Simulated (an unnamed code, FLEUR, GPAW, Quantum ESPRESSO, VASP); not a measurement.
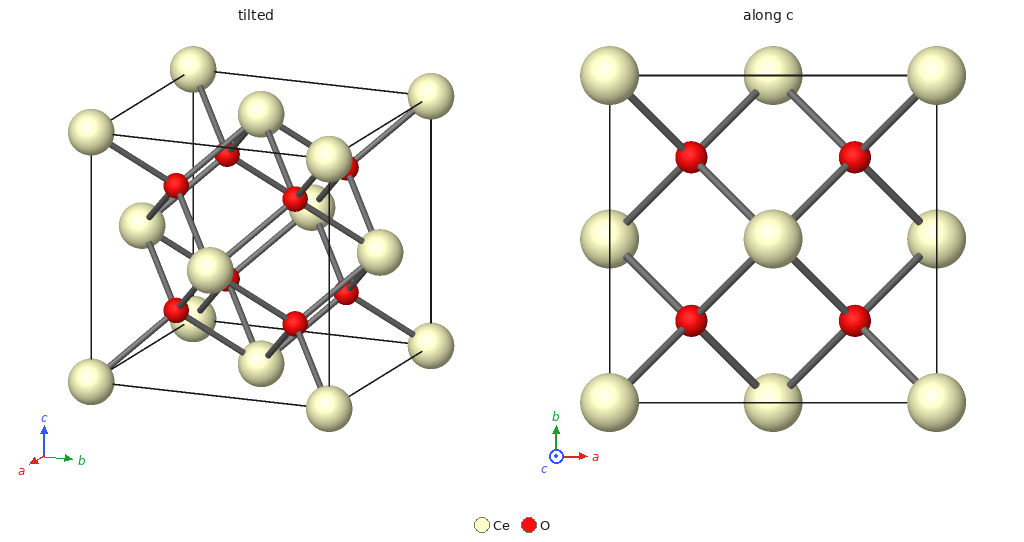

CeO₂, fluorite (CaF₂ type), space group Fm-3m (No. 225), a = 5.407 Å, b = 5.407 Å, c = 5.407 Å, α = 90.00°, β = 90.00°, γ = 90.00° (13.18 Å³/atom). Ball-and-stick model, viewed slightly off an axis and along the c axis. The outline marks the conventional unit cell. The cell is a measured structure from the Crystallography Open Database.

The cell was scaled uniformly, at fixed shape and fractional positions, in five programs or potential sets. Alike in all runs: functional PBE; k mesh 9 × 9 × 9 on the run's cell of 3 atoms; occupations fermi-dirac, width 0.05 eV; no spin-orbit coupling.

Energies from VASP (PBE potentials, release 64 Ce, O):

| volume (Å³/atom) | E − E(lowest point) (meV/atom) |
| --- | --- |
| 12.385 | 70.97 |
| 12.648 | 42.07 |
| 12.912 | 21.28 |
| 13.175 | 7.83 |
| 13.439 | 0.94 |
| 13.702 | 0.00 |
| 13.966 | 4.38 |

> What equilibrium volume and bulk modulus do these points give?

V0 = 13.61 Å³/atom (a0 = 5.467 Å), B0 = 173 GPa and B0′ = 4.4. V0 lies 3.3 % above the volume of the cell as given.

The same fit in all programs:

| program | V0 (Å³/atom) | a0 (Å) | B0 (GPa) | B0′ |
| --- | --- | --- | --- | --- |
| VASP (PBE potentials, release 64 Ce, O) | 13.61 | 5.467 | 173 | 4.4 |
| GPAW (PAW data 1.2.1) | 13.65 | 5.472 | 173 | 4.6 |
| Quantum ESPRESSO (SSSP 1.3 efficiency) | 13.65 | 5.472 | 173 | 4.4 |
| unnamed code (unnamed-code PAW soft_1) | ? | ? | ? | ? |
| FLEUR (all-electron) | 13.59 | 5.464 | 174 | 4.4 |

> Estimate the row of the unnamed code (unnamed-code PAW soft_1).

V0 = 13.60 Å³/atom, a0 = 5.465 Å, B0 = 174 GPa and B0′ = 4.4. The other rows span 13.59 to 13.65 Å³/atom and 173 to 174 GPa.

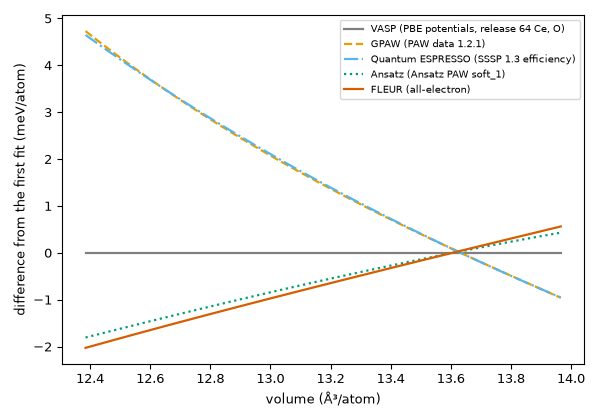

Each fitted curve, counted from its own minimum, less that of VASP (PBE potentials, release 64 Ce, O). With one functional throughout, the spread comes from potentials, basis sets and numerical settings; B0′ is uncertain by a few tenths over so narrow a range. Each run keeps the magnetic state that it reached from a ferromagnetic start.

Notes on single rows: GPAW (PAW data 1.2.1): one-centre terms of the f shell are cut off.

Wall-clock times with 3 atoms in the input, where recorded: PBE equation of state in the unnamed code, 26 s on one thread. Each time covers all that its run computed. The hosts were shared, and the unnamed code was a development build. The version of Quantum ESPRESSO was 7.5.
